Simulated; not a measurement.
System VPt₃ (space group I4/mmm, No. 139); source of the atomic positions: a calculation's input that goes back to an entry of the Crystallography Open Database (an earlier step may have relaxed or displaced it).

```cif
data_structure
_symmetry_space_group_name_H-M 'I4/mmm'
_symmetry_Int_Tables_number 139
_cell_length_a 3.8862
_cell_length_b 3.8862
_cell_length_c 7.9289
_cell_angle_alpha 90.000
_cell_angle_beta 90.000
_cell_angle_gamma 90.000
_cell_volume 119.74
loop_
_atom_site_label
_atom_site_type_symbol
_atom_site_symmetry_multiplicity
_atom_site_Wyckoff_symbol
_atom_site_fract_x
_atom_site_fract_y
_atom_site_fract_z
_atom_site_occupancy
V1 V 2 a 0.00000 0.00000 0.00000 1
Pt1 Pt 2 b 0.50000 0.50000 0.00000 1
Pt2 Pt 4 d 0.00000 0.50000 0.25000 1
```

Bonds are taken as Pt–Pt below 3.1 Å and Pt–V below 3.1 Å. The graph is simplified in the usual way: terminal and isolated atoms are pruned, two-connected atoms become edges.

What net does this leave?

The result is a uninodal 12-connected, three-periodic net: V and Pt are 12-connected nodes. It is the fcu net, known from cubic close packing. It is a single net, without interpenetration.

| node | links | point symbol | coordination sequence |
| --- | --- | --- | --- |
| V and Pt | 12 | 3^24.4^36.5^6 | 12 42 92 162 252 |

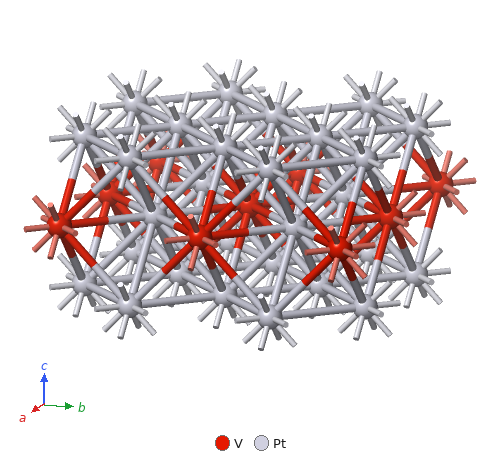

Nodes are coloured by element. Short stubs are edges that leave the cut-out.

Timing: the calculation behind this (4 atoms in its input, 2 SCF iterations) took 4.1 min of wall time on one thread of Intel Xeon Platinum 8488C (Sapphire Rapids). The command was `dft run input.yaml --threads 1 --pin off --max-ram 2560MiB --backend cpu --events-out ev --progress --plain --runs-dir out`. The host was shared, so the time is rough. The program was a development build.
